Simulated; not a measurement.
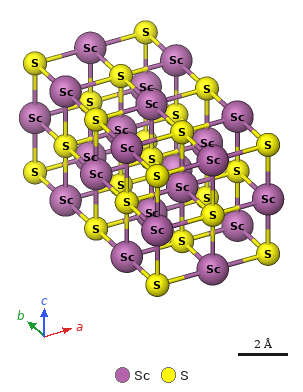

Starting structure of a crystal of ScS (set up in Fm-3m). Style: ball-and-stick. Shown: the conventional cell (4 times the calculation's cell), repeated 1 × 2 × 1 with one cell outlined, from a free direction. Lengths and directions refer to the drawn axes.

The run lets cell and atoms move.

Method: Kohn-Sham DFT of a periodic cell, LDA, DFT+U, built-in PAW.

Input file:
```yaml
crystal:
  lattice:
    - [0.0, 2.583, 2.583]
    - [2.583, 0.0, 2.583]
    - [2.583, 2.583, 0.0]
  atoms:
    - { symbol: Sc, position: [0.5, 0.5, 0.5] }
    - { symbol: S, position: [0.0, 0.0, 0.0] }
hamiltonian:
  xc: lda
  pseudopotentials: { kind: paw }
  hubbard: { sites: [{ species: Sc, l: d, u_eff: 4.0 }] }
kpoints:
  mp_grid: { grid: [9, 9, 9] }
scf:
  occupations: { method: fermi_dirac, width: 0.05 }
output:
  forces: true
  stress: true
relax:
  f_tol: 0.01
  max_steps: 40
  cell: { stress_tol: 0.05 }
```

Run as
```bash
dft run input.yaml --threads 2 --pin off --max-ram 5120MiB --backend cpu --events-out ev --progress --plain --runs-dir out
```

Predict the outcome.

Answer. Over 2 accepted moves (3 points after the start) the energy falls by 2.5 meV per cell of the calculation. All forces vanish by symmetry, so only the cell relaxes. The pressure goes from 1.59 to 0.00 GPa. At 1 point the geometry stayed and the basis and grid were re-selected for the new cell (energy shift of less than 0.05 meV per cell of the calculation at most each time). No atom moves by more than 0.005 Å relative to the cell. The volume changes by +1.5 %, with a = b = c 5.166 → 5.192 Å (+0.5 %). Some distances before and after: S–Sc 2.583 → 2.596 Å. The space group stays Fm-3m (No. 225). Cost: 2.5 s on 2 threads of Arm Neoverse V2, with other jobs on the host, peak memory 0.31 GiB.

Step by step:

```json
{"step": "0", "E − E(0), meV/atom": "0.00", "pressure, GPa": "1.59", "volume, Å³/atom": "17.233", "note": ""}
{"step": "1", "E − E(0), meV/atom": "-1.25", "pressure, GPa": "-0.11", "volume, Å³/atom": "17.512", "note": ""}
{"step": "2", "E − E(0), meV/atom": "-1.25", "pressure, GPa": "0.00", "volume, Å³/atom": "17.494", "note": ""}
{"step": "3", "E − E(0), meV/atom": "-1.27", "pressure, GPa": "0.00", "volume, Å³/atom": "17.494", "note": "same geometry, new basis"}
```
